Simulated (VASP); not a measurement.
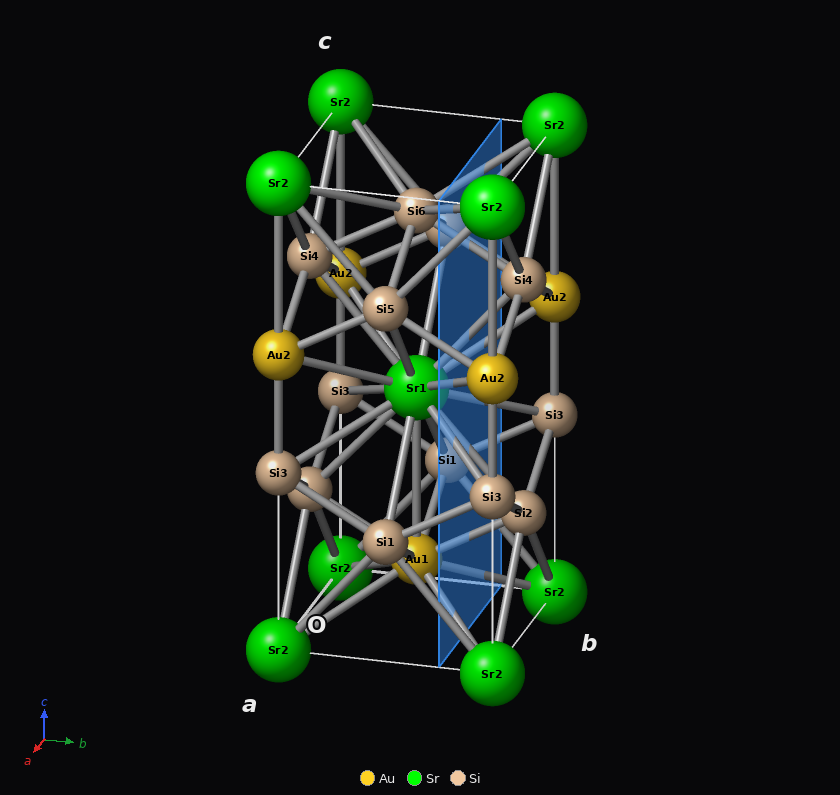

The shaded plane is a symmetry element of the crystal. Crystal: SrSi₃Au, the geometry relaxed with VASP Kohn-Sham DFT of a periodic cell, revPBE, VASP PAW PBE potentials, recommended (VASP). The drawing is computed from the coordinates (standard cell, symmetry found to 0.002 Å).

a = 4.456 Å, b = 4.456 Å, c = 10.096 Å, α = 90.00°, β = 90.00°, γ = 90.00°.

| atom | x | y | z |
| --- | --- | --- | --- |
| Au1 | 0.5000 | 0.5000 | 0.1321 |
| Sr1 | 0.5000 | 0.5000 | 0.4994 |
| Si1 | 0.0000 | 0.5000 | 0.2560 |
| Si2 | 0.5000 | 0.0000 | 0.2560 |
| Si3 | 0.0000 | 0.0000 | 0.3790 |
| Au2 | 0.0000 | 0.0000 | 0.6321 |
| Sr2 | 0.0000 | 0.0000 | 0.9994 |
| Si4 | 0.5000 | 0.0000 | 0.7560 |
| Si5 | 0.0000 | 0.5000 | 0.7560 |
| Si6 | 0.5000 | 0.5000 | 0.8790 |

Is it a mirror or a glide plane, and what is the operation?

It is a glide plane with glide vector (1/2, 0, 1/2), parallel to (0 1 0), through (1/2, 3/4, 1/2): x, y, z → x+1/2, −y+3/2, z+1/2.

Onto which atom does it carry each atom (up to whole multiples of a, b and c)?

Au1 → Au2, Sr1 → Sr2, Si1 → Si4, Si2 → Si5, Si3 → Si6, Au2 → Au1, Sr2 → Sr1, Si4 → Si1, Si5 → Si2, Si6 → Si3.

What is the crystal's space group?

I4mm (No. 107).

Timing: the revPBE cell relaxation behind this (5 atoms in its input) needed 21 min of wall time on one MPI rank of Intel Xeon Platinum 8259CL (Skylake/Cascade Lake). The command was `mpirun -np 1 vasp_std > vasp.out`. The host was shared with other jobs.
